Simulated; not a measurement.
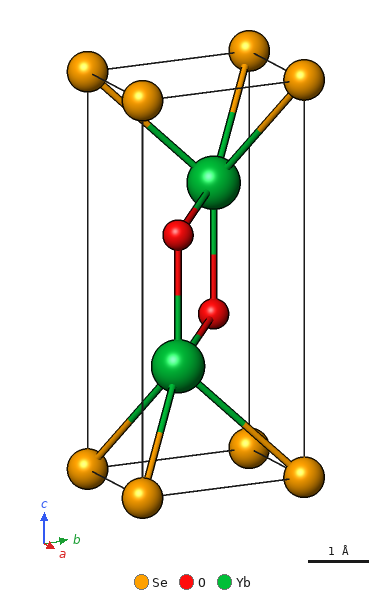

Ball-and-stick representation of a periodic structure, projected slightly off an axis. The conventional unit cell is drawn as a box.

**Work out the formula from the picture.**

Yb2SeO2. The cell holds 2 Yb, 1 Se, 2 O, counting shared atoms by their share.

**To which lattice type does it belong?**

Primitive hexagonal lattice; the crystal system is trigonal.

**Name the space group.**

P-3m1 (No. 164), with Se on 1a, O on 2d and Yb on 2d.

**Which known structure type is this?**

La₂O₂S type.

**Describe the bonded network.**

The bonds build a three-dimensional framework.

The geometry is that of a structure as deposited in the Crystallography Open Database, scaled to 102.0 % of the listed volume, without relaxation. The program was used for an electronic-structure calculation on it.

At this level of theory the cell isn't at rest (force components up to 0.8 eV/Å), so its distances can differ from those at equilibrium, the more so the softer the solid.

Timing: the run behind this (5 atoms in its input) took 4 min on 2 threads (processor not recorded). The program was a development build.
